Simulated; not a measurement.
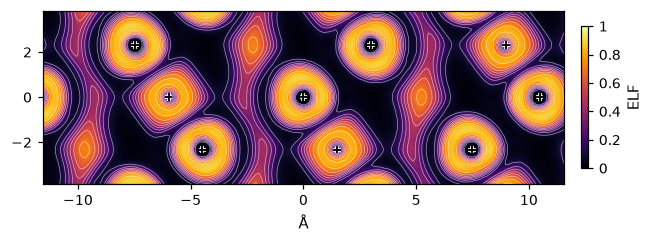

The ELF on a plane through atoms (crosses mark nuclei in the plane).

These are results of DFT PBE, plane waves, PAW, not measurements.

Candidates:
A. LuCuSn, a = 4.45 Å, b = 4.45 Å, c = 7.11 Å, α = 90.00°, β = 90.00°, γ = 120.00°. Space group P6₃mc; a structure from a database of computed crystals, not necessarily the ambient phase; computed without spin polarisation.
B. Ba2N, a = 4.03 Å, b = 4.03 Å, c = 22.43 Å, α = 90.00°, β = 90.00°, γ = 120.00°. Space group R-3m; computed without spin polarisation.

Q: Which system is this?

A: Candidate B: Ba2N on the (110) plane of the conventional cell, which holds Ba and N. Ba–N (2.77 Å): the ELF is about 0.15 at the midpoint (no shared electron pair shows on this line).

Of two timed runs behind this (inputs of 3 to 6 atoms), the shorter took 11 s of wall time and the longer 26 s, on one thread (processor not recorded). The program was a development build.
